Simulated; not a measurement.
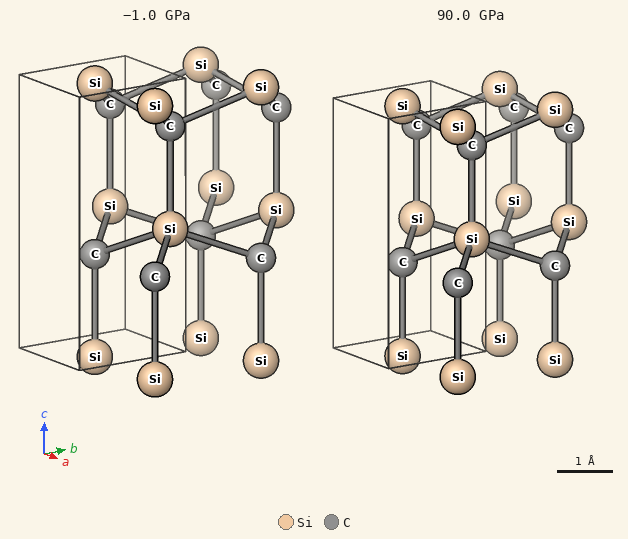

A crystal of SiC (set up in P6_3mc), relaxed (cell and atoms) at several target pressures. The picture shows the first and the last member. The picture is a ball-and-stick view of the cell of the calculation, repeated 2 × 2 × 1 with one cell outlined, seen slightly off an axis.

Computed with an electronic-structure code: DFT PBE, scalar-relativistic, plane waves, PAW. (plane-wave cutoff 420 eV; k-point mesh 12 × 12 × 6; occupations gaussian; smearing width 0.02 eV; no spin polarisation; cell and atoms relaxed; force threshold 0.008 eV/Å)

```csv
pressure (GPa),volume (Å³/atom),a (Å),c (Å),band gap (eV)
−1.0,10.553,3.097,5.082,2.32
0.0,10.503,3.092,5.074,2.31
1.0,10.453,3.087,5.066,2.30
4.0,10.314,3.073,5.044,2.27
12.0,?,?,?,?
25.0,9.532,2.994,4.910,2.13
50.0,8.869,2.924,4.790,2.00
90.0,8.117,2.841,4.646,1.83
```

### Fill in the missing row.

Murnaghan's form V = V₀(1 + B′P/B₀)^(−1/B′), with V₀ = 10.503 Å³ from the row at zero pressure, fits the other rows with B₀ = 218 GPa and B′ = 3.43 (largest miss 0.004 Å³). At 12.0 GPa it gives 10.503 × (1 + 3.43 × 12.0/218)^(−1/3.43) = 9.987 Å³ per atom. The calculation gives 9.981 Å³/atom (a = 3.040 Å, c = 4.987 Å). The estimate is 0.006 Å³/atom too high. For the gap a parabola through the rows 0.0, 1.0, 4.0 gives 2.19 eV, and the calculation 2.22 eV (semilocal gaps, lower than measured ones as a rule). From the first member to the last: C–Si 1.910 → 1.748 Å, C–Si 1.896 → 1.738 Å.

The whole series:

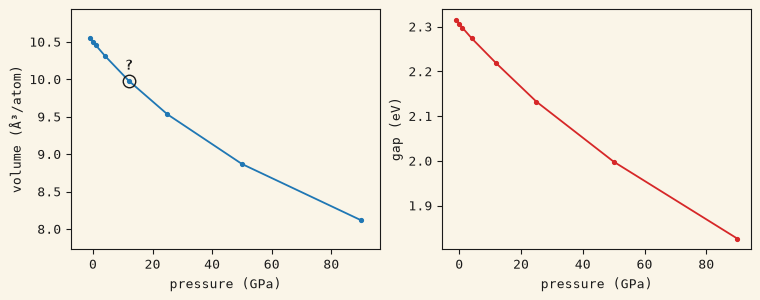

Cost: 8 of the runs behind this (inputs of 4 atoms) needed 7.4 to 28 s of wall time each (median 12 s), on one thread of Arm Neoverse V2 or Intel Xeon 6975P-C (Granite Rapids). Of these: PBE cell relaxation, 28 s. Launch command: `dft run input.yaml --threads 1 --pin off --max-ram 2560MiB --backend cpu --events-out ev --progress --plain --runs-dir out`. The hosts were shared, and the program was a development build.
